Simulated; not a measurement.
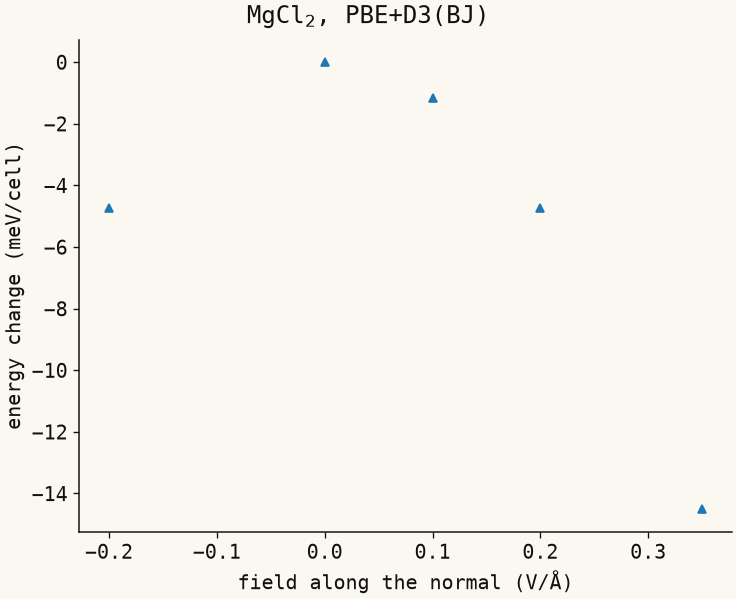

The picture above shows the energy change against field along the normal for MgCl₂ (a slab or sheet, periodic in two directions).

Starting cell:
```
CELL_PARAMETERS angstrom
3.62500 0.00000 0.00000
-1.81250 3.13935 0.00000
0.00000 0.00000 31.50703
ATOMIC_POSITIONS crystal
Cl 0.66667 0.33333 0.45612
Mg 0.00000 0.00000 0.50000
Cl 0.33333 0.66667 0.54388
```

Calculation: a free-standing sheet in an external electric field along +c, atoms held, the sheet is isolated along c, plane waves with PAW datasets, Γ-centred k mesh. Level: PBE with D3(BJ), no spin polarisation.

- wave cutoff: 420 eV
- k mesh: 9×9×1
- occupations: Gaussian
- smearing width: 0.02 eV
- cell kind: slab
- boundary: isolated

**What polarisability and permanent dipole follow from the curve?**

A parabola through the points at small field, E = −pF − αF²/2, gives a polarisability α of 0.24 e·Å²/V per cell and a dipole p of 0.000 e·Å, zero within the fit.

**How does the energy change depend on the field?**

Among the computed points it is highest at 0.00 V/Å and falls on both sides, to −4.74 meV/cell at −0.20 V/Å and −14.52 meV/cell at 0.35 V/Å, as the field polarises the system.

Keep in mind: odd k mesh can miss points on the zone edge.

The computed values:

```tsv
field along the normal (V/Å)	energy change (meV/cell)
-0.20	-4.74
0.00	0.00
0.10	-1.18
0.20	-4.74
0.35	-14.52
```

Timing: 4 timed runs behind this (PBE+D3(BJ) single point; inputs of 3 atoms) took 14 s of wall time each, on one thread (processor not recorded). The program was a development build.
